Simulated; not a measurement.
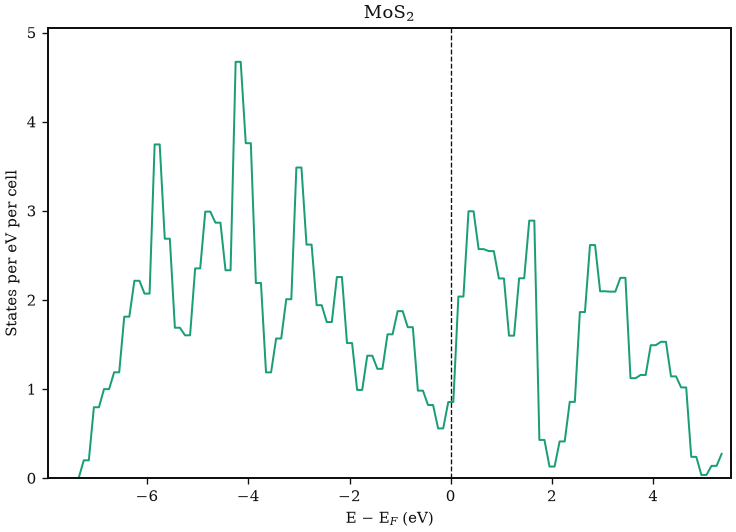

Density of states. Energies are counted from the Fermi level.

Input of the run:

```yaml
crystal:
  lattice:
    - [1.5855, 0.9153888518, 6.1149966667]
    - [-1.5855, 0.9153888518, 6.1149966667]
    - [0.0, -1.8307777036, 6.1149966667]
  atoms:
    - { symbol: Mo, position: [0.0, 0.0, 0.0] }
    - { symbol: S, position: [0.25, 0.25, 0.25] }
    - { symbol: S, position: [0.75, 0.75, 0.75] }
kpoints:
  mp_grid: { grid: [10, 10, 10] }
scf:
  occupations: { method: fermi_dirac, width: 0.05 }
hamiltonian:
  xc: pbesol
  pseudopotentials: { kind: all_electron, lapw: { basis_error: 0.002 } }
  hubbard:
    sites: [{ species: Mo, l: d, u_eff: 2 }]
    double_counting: fll
    projectors: ortho-atomic
output:
  forces: true
  stress: true
  eigenvalues: true
  dos: { projected: false, de: 0.2, e_range: [-14, 10] }
  hubbard: {}
```

System: MoS2, space group R-3m, 3 atoms in the primitive cell.

PBEsol, Mo d U = 2 eV, all-electron LAPW, no spin polarisation, no spin-orbit coupling, 10×10×10 k mesh in the self-consistent step, Fermi-Dirac smearing of 0.05 eV.

> What is the density of states at the Fermi level?

It is a metal. The density of states is about 0.93 per eV and cell at the Fermi level (mean within 0.1 eV) and changes fast nearby: within 0.3 eV it runs from 0.56 to 2.5 per eV and cell.

The density of states comes from the program's own step for it, whose mesh and broadening can differ from those of the self-consistent step. U is the effective U less J, on atomic orbitals that reach past the spheres. The cell's inner coordinates are idealised or old. Spin-orbit coupling is left out, which matters for Mo. The usual form of MoS2 is the layered 2H or 3R polytype.

The run behind this (3 atoms in its input) took 27 s of wall time on 2 threads of Intel Xeon Platinum 8375C (Ice Lake), with a peak memory of 0.68 GiB. The command was `dft run input.yaml --threads 2 --pin off --max-ram 8192MiB --backend cpu --events-out ev --progress --plain --runs-dir out`. The host was shared, so the time is rough. The program was a development build.
